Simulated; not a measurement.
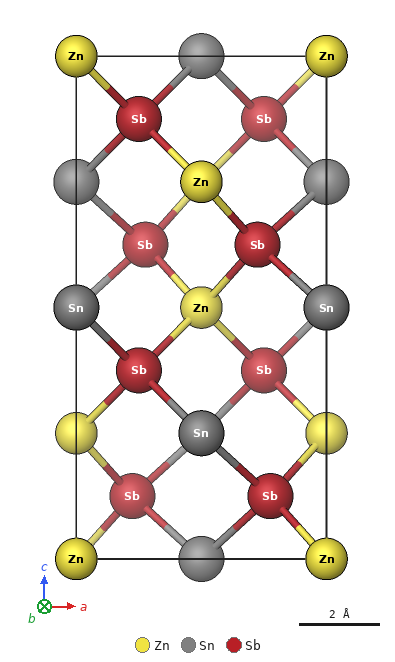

Structure drawing (ball-and-stick), viewed along the b axis. One conventional unit cell is framed, with atoms on its boundary repeated.

The cell is given by a = 6.312 Å, b = 6.312 Å, c = 12.686 Å, α = 90.00°, β = 90.00°, γ = 90.00°.

The composition is ZnSnSb₂.

> Which of the Bravais lattices applies?

Body-centred tetragonal.

> What lies around Sb?

Two Zn and two Sn in a distorted tetrahedral arrangement (about 2.6 Å to Zn, 2.8 Å to Sn).

> What is Zn bonded to?

Each Zn has four Sb in a tetrahedral arrangement at about 2.6 Å.

> Describe the bonded network.

The bonds build a three-dimensional framework.

It derives from a structure listed in the Materials Project. Earlier steps of the study, as a rule a relaxation of our own, may have changed the cell and positions, so they can lie some per cent off the listed ones. It was run through an electronic-structure code as a DFT input.

Cost: the PBEsol single point behind this (8 atoms in its input) needed 24 s (wall time) on one thread of Arm Neoverse V1, with a peak memory of 0.56 GiB. The host was shared, and the program was a development build.
